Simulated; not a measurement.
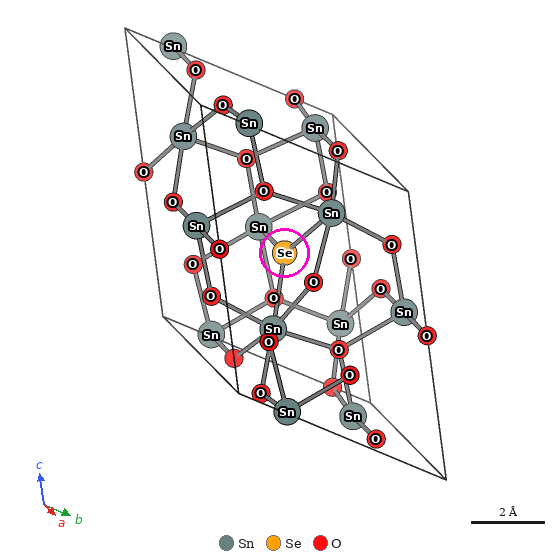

Shown here is a ball-and-stick view of the crystal, taken slightly off an axis. One supercell is framed, with atoms on its boundary repeated. The host is SnO2, in a cell of 24 sites, and the cell is neutral. A ring marks the defect's site.

How does this supercell depart from the perfect host?

Selenium on an oxygen site (a substitutional impurity). It is bonded to three Sn at about 2.3 to 2.4 Å.

The atoms were relaxed in the host's cell with DFT PBE, scalar-relativistic, plane waves, PAW.

The PBE relaxation behind this (24 atoms in its input) needed 54 s of wall time on 8 threads of Arm Neoverse V2, with a peak memory of 1.7 GiB. The machine was shared with other jobs. The program was a development build.
